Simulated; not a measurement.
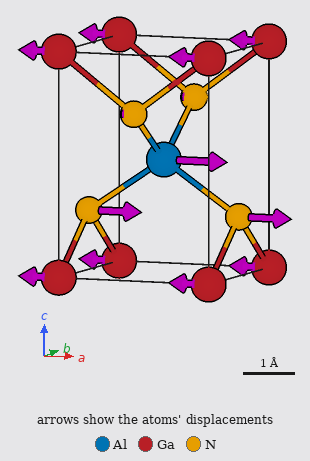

The lowest optical mode of crystalline AlGaN2, space group P-4m2 (No. 115), at the zone centre. Displacements are drawn as purple arrows; their common scale and sign are arbitrary. A ball-and-stick model of the cell of the calculation, seen slightly off an axis.

The calculation used DFT PBE, scalar-relativistic, plane waves, PAW. Settings: plane-wave cutoff 420 eV; k-point mesh 8 × 8 × 6; occupations fixed; no spin polarisation.

Frequencies are those without the non-analytic (LO–TO) term.

### Is the structure stable against all modes at this point?

Yes: this softest mode has a real frequency, and so have all others here. That speaks for this wave vector alone: the rest of the zone isn't judged here. This is the E mode (doubly degenerate; one member of the set is drawn) at 250 cm⁻¹, the lowest optical level, infrared- and Raman-active by symmetry. All motion is along a; it mainly bends the Al–N, Ga–N bonds; the kinetic energy is shared as Al 47 %, Ga 36 %, N 17 %. Its infrared intensity is 0.62 (D/Å)²/amu for the set.

The PBE phonon run behind this took 3.8 min on one thread of Intel Xeon 6975P-C (Granite Rapids), with a peak memory of 0.95 GiB. Command: `dft run input.yaml --threads 1 --pin off --max-ram 2560MiB --backend cpu --events-out ev --progress --plain --runs-dir out`. The host was shared, so the time is rough. The program was a development build.
